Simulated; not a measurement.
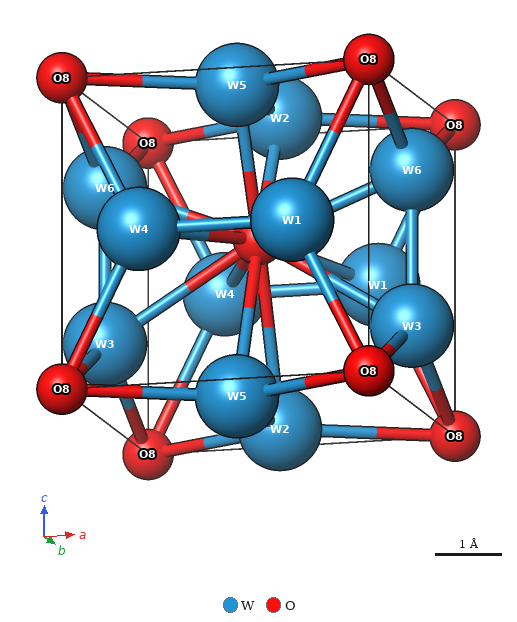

Fig. 1: The input geometry of run A (ball-and-stick view of the cell of the calculation, set on other vectors, seen at an oblique angle; atoms are numbered from 1 in the order of the input).

**W₃O: one change and its effect**

System: W₃O (Pmm2, 8 atoms in the cell).
Method of run A: DFT, PBEsol, plane waves, PAW, Ueff = 2 eV on W d, no spin polarisation.

The structure derives from a Materials Project entry. Text and figures count atoms from 1; the logs count them from 0 in places.

## Input file, run A
```yaml
crystal:
  lattice:
    - [4.831349681, 0.0, 0.0]
    - [0.0, 4.831349681, 0.0]
    - [0.0, 0.0, 4.831349681]
  atoms:
    - { symbol: W, position: [0.5, 0.75, 0.0] }
    - { symbol: W, position: [0.0, 0.5, 0.75] }
    - { symbol: W, position: [0.25, 0.0, 0.5] }
    - { symbol: W, position: [0.5, 0.25, 0.0] }
    - { symbol: W, position: [0.0, 0.5, 0.25] }
    - { symbol: W, position: [0.75, 0.0, 0.5] }
    - { symbol: O, position: [0.5558850048, 0.5, 0.5] }
    - { symbol: O, position: [0.0, 0.0, 0.0] }
basis:
  ecutwfc: 420
kpoints:
  mp_grid: { grid: [8, 8, 8] }
hamiltonian:
  xc: pbesol
  hubbard: { sites: [{ species: W, l: d, u_eff: 2.0 }], double_counting: amf }
scf:
  occupations: { method: gaussian, width: 0.15 }
output:
  forces: true
  eigenvalues: true
  stress: true
```

Command:
```bash
dft run input.yaml --threads 2 --pin off --max-ram 5120MiB --backend cpu --events-out ev --progress --plain --runs-dir out
```

Hardware: 2 threads of Intel Xeon @ 2.50GHz (Skylake/Cascade Lake), 189 GiB of memory available, shared host.

## Output, shortened to warnings, some set-up lines, iterations and results (run A)
```
Basis set: ecut = 420 eV, 2205 PW (Γ), exchange–correlation on 72×72×72 points (8 copies of the dense FFT grid, shifted against one another)
Symmetry: 4 space group operations
k-points: 125 of 512 (time reversal used)
Initial density: superposition of atomic densities (chi_scale 0.1, normalization cell, long waves of neutral atoms under a Hubbard term (reshape's long-wave potential 0.01 eV rms, cloud 2.28 Å wide))
[...]
SCF iter   1: F=—  HF=-62656.670722 eV  |F-HF|=—  |Δ(HF+E_count)|=         —  Δρ=1.80e-1  dr2=4.95e1  ethr=3.10e-3  ⟨swp⟩=4.8  Hψ=27018  notcnv=0
SCF iter   2: F=—  HF=-62652.012741 eV  |F-HF|=—  |Δ(HF+E_count)|=    4.66e0  Δρ=1.20e-1  dr2=1.26e1  ethr=3.10e-3  ⟨swp⟩=4.0  Hψ=16528  notcnv=0  defer=385
SCF iter   3: F=—  HF=-62650.066732 eV  |F-HF|=—  |Δ(HF+E_count)|=    1.95e0  Δρ=3.20e-2  dr2=1.15e0  ethr=3.10e-3  ⟨swp⟩=3.1  Hψ=13038  notcnv=0  defer=243
SCF iter   4: F=—  HF=-62649.763760 eV  |F-HF|=—  |Δ(HF+E_count)|=   3.03e-1  Δρ=1.31e-2  dr2=3.01e-1  ethr=1.19e-3  ⟨swp⟩=2.2  Hψ=12300  notcnv=0  defer=230
SCF iter   5: F=—  HF=-62649.726056 eV  |F-HF|=—  |Δ(HF+E_count)|=   3.77e-2  Δρ=6.47e-3  dr2=8.01e-2  ethr=3.13e-4  ⟨swp⟩=2.0  Hψ=10244  notcnv=0  defer=230
SCF iter   6: F=—  HF=-62649.714527 eV  |F-HF|=—  |Δ(HF+E_count)|=   1.15e-2  Δρ=2.99e-3  dr2=1.71e-2  ethr=8.35e-5  ⟨swp⟩=1.6  Hψ=8069  notcnv=0  defer=230
SCF iter   7: F=—  HF=-62649.710576 eV  |F-HF|=—  |Δ(HF+E_count)|=   3.95e-3  Δρ=6.94e-4  dr2=7.88e-4  ethr=1.78e-5  ⟨swp⟩=2.0  Hψ=10153  notcnv=0  defer=226
SCF iter   8: F=—  HF=-62649.710535 eV  |F-HF|=—  |Δ(HF+E_count)|=   4.12e-5  Δρ=3.07e-4  dr2=1.80e-4  ethr=8.21e-7  ⟨swp⟩=2.1  Hψ=9889  notcnv=0  defer=226
SCF iter   9: F=—  HF=-62649.710521 eV  |F-HF|=—  |Δ(HF+E_count)|=   1.45e-5  Δρ=9.05e-5  dr2=1.54e-5  ethr=1.88e-7  ⟨swp⟩=2.0  Hψ=8309  notcnv=0  defer=226
SCF iter  10: F=—  HF=-62649.710521 eV  |F-HF|=—  |Δ(HF+E_count)|=   9.84e-8  Δρ=2.66e-5  dr2=1.92e-6  ethr=1.61e-8  ⟨swp⟩=2.0  Hψ=9019  notcnv=0  defer=226
SCF iter  11: F=-62649.710520 eV  HF=-62649.710520 eV  |F-HF|=3.80e-8  |Δ(HF+E_count)|=   1.62e-7  Δρ=6.60e-6  dr2=6.43e-8  ethr=1.04e-10  ⟨swp⟩=11.4  Hψ=32896  notcnv=0
SCF 1 converged in 11 iterations: F = -62649.710520 eV  dr2 = 6.43e-8
SCF converged after 11 iterations
Free energy (F): -62649.710520 eV
Harris-Foulkes:  -62649.710520 eV  (|F-HF|=3.80e-8)
Internal energy: -62649.636049 eV  (E = F + TS)
E sigma→0 (E₀):  -62649.673284 eV
Entropy (-TS):   -0.074472 eV (-9.309 meV/atom)
Fermi energy:    19.971196 eV
--- Per-component energies (eV) ---
  E_band       = -584.609471
  E_kinetic    = 3044.751901
  E_local      = -4421.714601  (includes V_loc(G=0)·N_el)
  E_nonlocal   = 125.992537
  E_hartree    = 1556.271317
  E_xc         = -1732.557872
  E_vxc        = -1613.241068  (∫ρ·V_xc dr)
  E_hubbard    = -0.275398  (on-site DFT+U / exact-exchange correction)
  E_vhub       = -0.550781  (the Hubbard potential's part of the band-sum identity)
  E_paw        = -50919.830718  (= ΣΔE_a)
  E_vpaw       = -832.388425  (= ΣTr[D̂ρ^β])
  E_aug_tail   = 0.003940  (compensation charges beyond the density's cutoff)
  E_ewald      = -10303.678483
  E_core_change = 1.401329  (= ΣΔE_core)
  E_smearing   = -0.074472  (= −TS)
  E_closure    = 0.000000  (closes the sum)
  Σ components = -62649.710520   (vs F -62649.710520, Δ=0.00e0)
DFT+U double counting: amf (around mean field; hamiltonian.hubbard.double_counting)
--- Forces (eV/Å), atoms counted from 1 ---
  atom   1  W      0.00122447    -0.05880578     0.00000000
  atom   2  W     -0.34741422     0.00000000     0.06606254
  atom   3  W     -0.14727931     0.00000000     0.00000000
  atom   4  W      0.00122447     0.05880578     0.00000000
  atom   5  W     -0.34741422     0.00000000    -0.06606254
  atom   6  W     -0.23763955     0.00000000     0.00000000
  atom   7  O      1.15774200     0.00000000     0.00000000
  atom   8  O     -0.08060930     0.00000000     0.00000000
  max |Σ_I F_I| component: 1.66e-4 eV/Å
--- Stress (GPa, compression-positive) ---
        0.184765       0.000000       0.000000
        0.000000       1.223067       0.000000
        0.000000       0.000000       0.828025
  P = ⅓ Tr σ = 0.7453 GPa (7.453 kbar)
Occupation matrices written to [file]
```

For run B the input was changed thus:
```diff
-  hubbard: { sites: [{ species: W, l: d, u_eff: 2.0 }], double_counting: amf }
```

How does run B compare with run A?

The total energies belong to different models, so their difference says nothing on which is more stable or more accurate. The pressure goes from 0.75 to 0.25 GPa. The largest force goes from 1.158 to 1.136 eV/Å. The SCF takes 7 iterations against 11. On the same kind of shared host run B took about 0.49 times as long. The two runs start from different initial densities, which also moves the count.

## Output, shortened to warnings, some set-up lines, iterations and results (run B)
```
Basis set: ecut = 420 eV, 2205 PW (Γ), exchange–correlation on 72×72×72 points (8 copies of the dense FFT grid, shifted against one another)
Symmetry: 4 space group operations
k-points: 125 of 512 (time reversal used)
Initial density: superposition of atomic densities (neutral atoms: chi_scale 0, normalization atom), corrected by the library's trained network
[...]
SCF iter   1: F=—  HF=-62649.637844 eV  |F-HF|=—  |Δ(HF+E_count)|=         —  Δρ=2.98e-2  dr2=9.17e-1  ethr=1.77e-3  ⟨swp⟩=4.6  Hψ=26913  notcnv=0
SCF iter   2: F=—  HF=-62649.509345 eV  |F-HF|=—  |Δ(HF+E_count)|=   1.28e-1  Δρ=1.27e-2  dr2=1.76e-1  ethr=9.56e-4  ⟨swp⟩=2.0  Hψ=8941  notcnv=0  defer=26
SCF iter   3: F=—  HF=-62649.478486 eV  |F-HF|=—  |Δ(HF+E_count)|=   3.09e-2  Δρ=1.83e-3  dr2=2.18e-3  ethr=1.83e-4  ⟨swp⟩=2.0  Hψ=9413  notcnv=0  defer=26
SCF iter   4: F=—  HF=-62649.478193 eV  |F-HF|=—  |Δ(HF+E_count)|=   2.92e-4  Δρ=1.59e-4  dr2=1.90e-5  ethr=2.28e-6  ⟨swp⟩=2.3  Hψ=10026  notcnv=0  defer=26
SCF iter   5: F=—  HF=-62649.478214 eV  |F-HF|=—  |Δ(HF+E_count)|=   2.07e-5  Δρ=4.20e-5  dr2=2.63e-6  ethr=1.97e-8  ⟨swp⟩=2.2  Hψ=10895  notcnv=0  defer=129
SCF iter   6: F=—  HF=-62649.478214 eV  |F-HF|=—  |Δ(HF+E_count)|=   5.09e-7  Δρ=8.15e-6  dr2=1.20e-7  ethr=2.73e-9  ⟨swp⟩=2.0  Hψ=9525  notcnv=0  defer=131
SCF iter   7: F=-62649.478214 eV  HF=-62649.478214 eV  |F-HF|=2.50e-9  |Δ(HF+E_count)|=   2.35e-8  Δρ=1.86e-6  dr2=4.51e-9  ethr=1.04e-10  ⟨swp⟩=9.6  Hψ=26945  notcnv=0
SCF 1 converged in 7 iterations: F = -62649.478214 eV  dr2 = 4.51e-9
SCF converged after 7 iterations
Free energy (F): -62649.478214 eV
Harris-Foulkes:  -62649.478214 eV  (|F-HF|=2.50e-9)
Internal energy: -62649.401391 eV  (E = F + TS)
E sigma→0 (E₀):  -62649.439802 eV
Entropy (-TS):   -0.076823 eV (-9.603 meV/atom)
Fermi energy:    19.941989 eV
--- Per-component energies (eV) ---
  E_band       = -584.413262
  E_kinetic    = 3044.504276
  E_local      = -4421.424978  (includes V_loc(G=0)·N_el)
  E_nonlocal   = 126.113286
  E_hartree    = 1555.947739
  E_xc         = -1732.476293
  E_vxc        = -1613.147401  (∫ρ·V_xc dr)
  E_paw        = -50919.792197  (= ΣΔE_a)
  E_vpaw       = -832.358903  (= ΣTr[D̂ρ^β])
  E_aug_tail   = 0.003932  (compensation charges beyond the density's cutoff)
  E_ewald      = -10303.678483
  E_core_change = 1.401329  (= ΣΔE_core)
  E_smearing   = -0.076823  (= −TS)
  E_closure    = 0.000000  (closes the sum)
  Σ components = -62649.478214   (vs F -62649.478214, Δ=0.00e0)
--- Forces (eV/Å), atoms counted from 1 ---
  atom   1  W     -0.01599235    -0.06412348     0.00000000
  atom   2  W     -0.34082256     0.00000000     0.06660547
  atom   3  W     -0.15181309     0.00000000     0.00000000
  atom   4  W     -0.01599235     0.06412348     0.00000000
  atom   5  W     -0.34082256     0.00000000    -0.06660547
  atom   6  W     -0.20232798     0.00000000     0.00000000
  atom   7  O      1.13624930     0.00000000     0.00000000
  atom   8  O     -0.06844803     0.00000000     0.00000000
  max |Σ_I F_I| component: 3.04e-5 eV/Å
--- Stress (GPa, compression-positive) ---
       -0.341790       0.000000       0.000000
        0.000000       0.733037       0.000000
        0.000000       0.000000       0.369887
  P = ⅓ Tr σ = 0.2537 GPa (2.537 kbar)
```

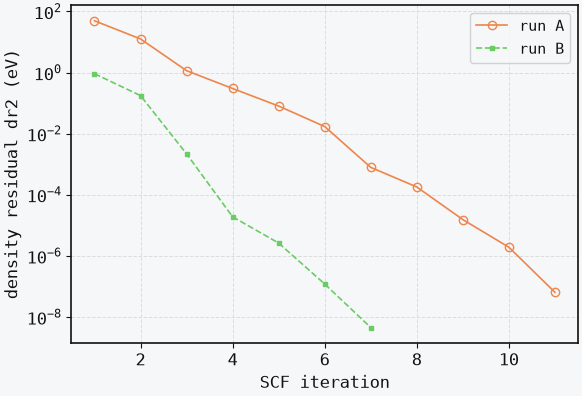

Fig. 2: Convergence of the two runs: density residual dr2 against the SCF iteration. Run A takes 11 iterations in all, and run B takes 7.

## The two runs side by side

| quantity | run A | run B |
| --- | --- | --- |
| outcome | converged | converged |
| free energy per atom (eV) | −7831.2138 | −7831.1848 |
| energy per atom, smearing taken to zero (eV) | −7831.2092 | −7831.1800 |
| gap on the mesh (eV) | 0.00 | 0.00 |
| pressure (GPa) | 0.75 | 0.25 |
| largest force (eV/Å) | 1.158 | 1.136 |
| SCF iterations | 11 | 7 |
| irreducible k-points | 125 | 125 |
| plane waves at Γ | 2205 | 2205 |
| wall time (shared host) | 1.9 min | 57 s |

For both runs: Spin–orbit coupling is left out, which matters for W.
